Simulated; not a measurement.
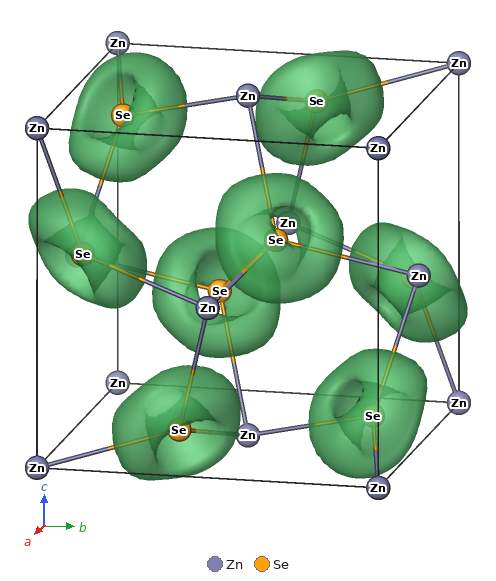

Figure. ZnSe2. Isosurface of the ELF at 0.75 (green), seen slightly off an axis. Core shells and regions of very low density are left out. Sticks mark near contacts.

Space group Pa-3; a cell that goes back to a database of computed crystals (as listed there, or changed since), not necessarily the ambient phase.

All numbers below come from DFT r2SCAN, scalar-relativistic, plane waves, PAW.

Core electrons are frozen (PAW), and the valence fields are smoothed inside the atomic spheres.

> Where are the electrons localised?

At this value the surface marks out eight regions wrapped around Se (the valence shell of each), counted in one cell of 12 atoms. Regions shared between cells count once.

Values along some short contacts:
Se–Se (2.37 Å): the ELF peaks at about 0.75 between the atoms. Zn–Se (2.65 Å): the ELF is about 0.60 at the midpoint.

A run of the r2SCAN cell relaxation behind this (12 atoms in its input) needed 1.7 min (wall time) on 2 threads of Intel Xeon Platinum 8259CL (Skylake/Cascade Lake), with a peak memory of 1.3 GiB. The host was shared, and the program was a development build.
